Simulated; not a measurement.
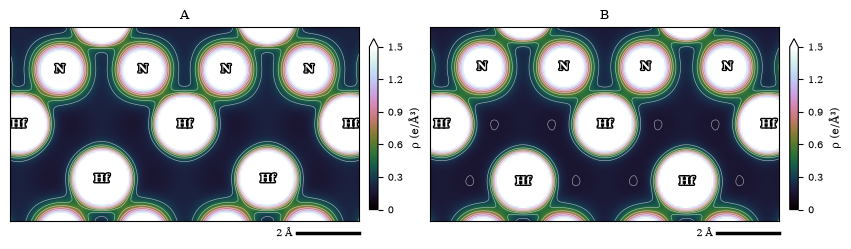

HfN. The valence charge density (pseudo) of two cells that differ in size and shape, on the (110) plane of each (indices in the axes of the calculation cell), at one length scale and on one colour scale: B has 11.6 Å³ an atom and A 10.8.

Space group P6₃/mmc; a cell that goes back to a database of computed crystals (as listed there, or changed since), not necessarily the ambient phase.

The calculation used an electronic-structure code, DFT r2SCAN, scalar-relativistic, plane waves, PAW.

Q: What changes from the larger cell to the smaller?

A: From the larger cell to the smaller, one Hf–Hf contact goes from 3.21 to 3.20 Å, and the density at its midpoint from 0.16 to 0.18 e/Å³; Hf–N goes from 2.26 to 2.21 Å, and the density at its midpoint from 0.51 to 0.58 e/Å³; the pressure goes from 0.3 to 25 GPa.

Time and hardware: of two timed runs behind this (r2SCAN single point; inputs of 4 atoms), the shorter took 21 s of wall time and the longer 22 s, on 2 threads of virtual AMD Turin (Zen 5). The hosts were shared, so the times are rough. The program was a development build.
